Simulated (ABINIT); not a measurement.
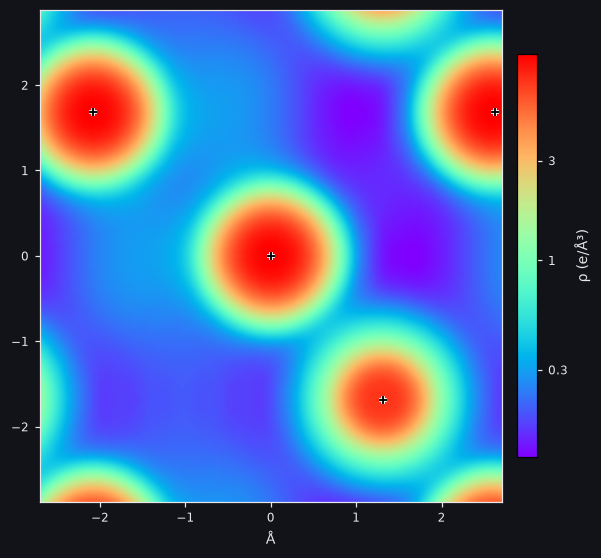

The valence charge density (pseudo) on a plane through atoms (crosses mark nuclei in the plane).

Computed with Kohn-Sham DFT of a periodic cell, PBE, JTH PAW PBE v2.0 in ABINIT.

Candidates:
A. Ti$_{2}$O, a = 2.92 Å, b = 2.92 Å, c = 4.71 Å, α = 90.00°, β = 90.00°, γ = 120.00°. Space group P-3m1; not relaxed (largest force 1.1 eV/Å); computed pressure about 12 GPa in this cell.
B. ZrH$_{2}$, a = 4.82 Å, b = 4.82 Å, c = 4.82 Å, α = 90.00°, β = 90.00°, γ = 90.00°. Space group Fm-3m; a structure from a database of computed crystals, not necessarily the ambient phase.
C. Sn, a = 3.45 Å, b = 3.55 Å, c = 4.68 Å, α = 90.00°, β = 90.00°, γ = 90.00°. Space group Immm; a structure from a database of computed crystals, not necessarily the ambient phase.

**Which system is this?**

Candidate A: Ti$_{2}$O on the (110) plane of the conventional cell, which holds Ti and O. Ti–O (2.14 Å): ρ is about 0.43 e/Å³ halfway. Ti–Ti (2.68 Å): the density is about 0.26 e/Å³ at the midpoint.

Run times: 3 timed runs behind this (PBE single point) needed 15 to 64 s of wall time each, on one thread of Arm Neoverse V1 or Arm Neoverse V2. Launch command: `abinit run.abi > log 2>&1`. The hosts were shared with other jobs.
